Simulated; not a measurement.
Al

Input file:

```
crystal:
  lattice:
    - [-1.59121869, 1.59121869, 1.59121869]
    - [1.59121869, -1.59121869, 1.59121869]
    - [1.59121869, 1.59121869, -1.59121869]
  atoms:
    - { symbol: Al, position: [0.0, 0.0, 0.0] }
basis:
  ecutwfc: 500
kpoints:
  mp_grid: { grid: [18, 18, 18] }
hamiltonian:
  xc: r2scan
scf:
  occupations: { method: gaussian, width: 0.1 }
output:
  forces: true
  stress: true
  eigenvalues: true
  write_density: true
  write_potential: true
  elf: true
  volumetric_format: npy
relax:
  adjacent_minimum: "off"
  f_tol: 0.005
  max_steps: 80
  cell: { stress_tol: 0.05 }
```

Launched as:

```sh
dft run input.yaml --threads 1 --pin off --max-ram 2560MiB --backend cpu --events-out ev --progress --plain --runs-dir out
```

Below, planes, directions and counts refer to the conventional cell (a = 3.19 Å, b = 3.19 Å, c = 3.19 Å, α = 90.00°, β = 90.00°, γ = 90.00°).

The fields are those of the run's last geometry, not of the input's.

Space group Im-3m; a cell that goes back to a database of computed crystals (as listed there, or changed since), not necessarily the ambient phase; computed without spin polarisation.

Method: DFT r2SCAN, scalar-relativistic, plane waves, PAW.

> What will maps of the valence pseudo-density and electron localisation function show?

Al–Al (2.76 Å): the density is about 0.21 e/Å³ at the midpoint; the ELF peaks at about 0.65 between the atoms.

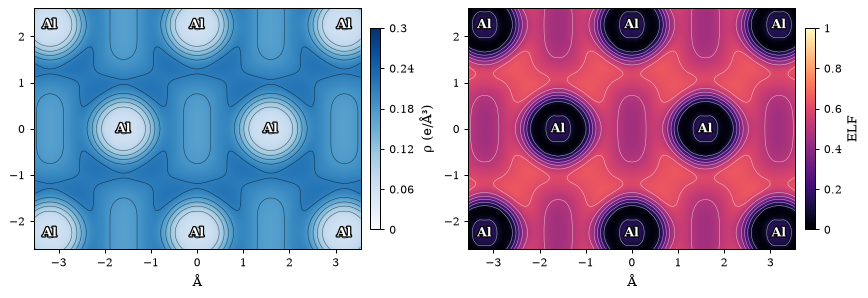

Computed valence pseudo-density and electron localisation function on the (101) plane of the conventional cell, in this order. 

In a PAW calculation such maps are meaningful between the atoms, not at the nuclei.

Cost: a run of the r2SCAN cell relaxation behind this needed 7 s (wall time) on one thread of Intel Xeon Platinum 8488C (Sapphire Rapids), with a peak memory of 0.39 GiB. The host was shared, so the time is rough. The program was a development build.
